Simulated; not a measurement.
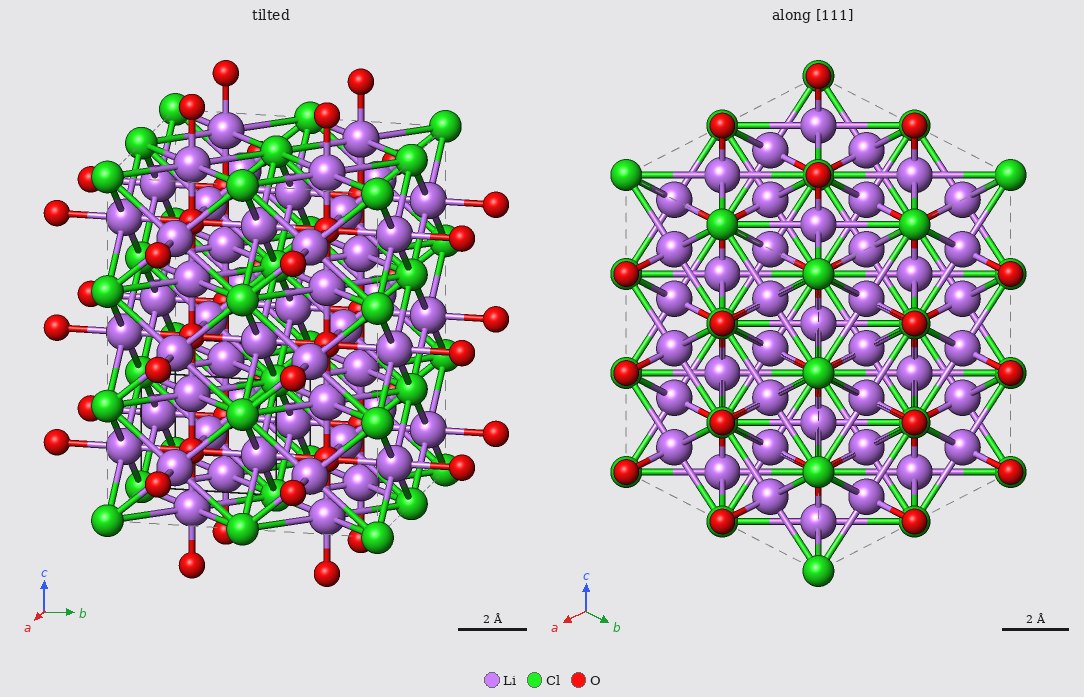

The image is a ball-and-stick drawing of a crystal, viewed slightly off an axis and along [111]. Solid lines give the conventional unit cell, repeated here 2×2×3 times. Some neighbours outside the box are added. Cell: a = 4.126 Å, b = 4.126 Å, c = 3.507 Å, α = 90.00°, β = 90.00°, γ = 90.00°.

State composition, symmetry and coordination.

The solid is Li3ClO. Space group: P4/mmm (No. 123). Lattice: primitive tetragonal. There are 5 atoms in the cell: 3 Li, 1 Cl, 1 O. The coordination shell of Cl holds twelve Li in a distorted cuboctahedral arrangement at about 2.7 to 2.9 Å. O is surrounded by six Li in a distorted octahedral arrangement at about 1.8 to 2.1 Å. The bonds build a three-dimensional framework.

The initial geometry was a structure listed in the Materials Project. The cell was then strained or its atoms displaced on purpose. The program was used for an electronic-structure calculation on it.

The LDA single point behind this (5 atoms in its input) needed 1.7 s of wall time on one thread (processor not recorded). The program was a development build.
